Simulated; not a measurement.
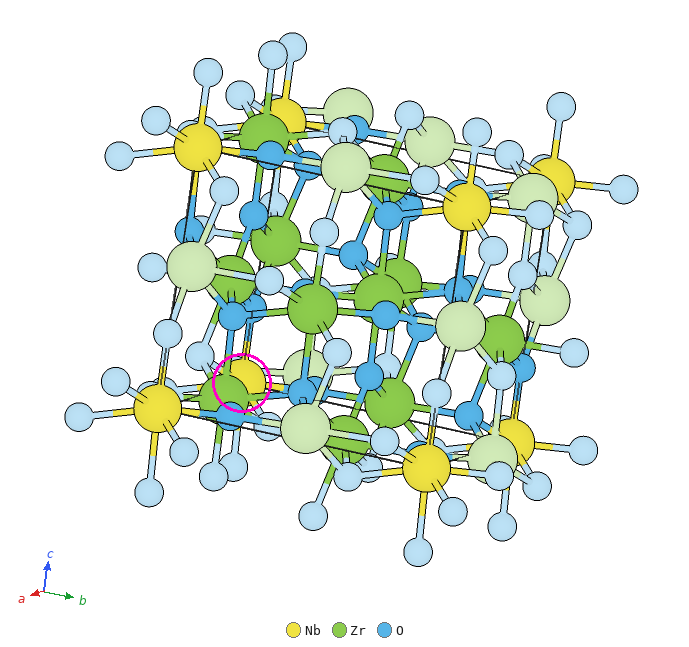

We look at a ball-and-stick model of the crystal slightly off an axis. The lines enclose the simulation cell; boundary atoms appear with their images. Periodic images bonded to atoms of the box are shown as well, in fainter colours.

The cell is given by a = 6.82 Å, b = 7.38 Å, c = 7.38 Å, α = 90.58°, β = 116.25°, γ = 116.25°.

The composition is Zr7NbO16.

> To which atoms is each Zr bonded?

Each Zr has seven O at about 2.1 to 2.3 Å. Some metal-metal contacts may not be counted.

> What kind of network do the bonds form?

The bonds build a three-dimensional framework.

Source of the structure: a structure listed in the Materials Project, repeated into a supercell with a point defect put in. The atoms were relaxed in a fixed cell with DFT PBE, scalar-relativistic, plane waves, PAW.

The PBE relaxation behind this (24 atoms in its input) took 49 s (wall time) on 8 threads of Arm Neoverse V1, with a peak memory of 1.5 GiB. The host was shared, and the program was a development build.
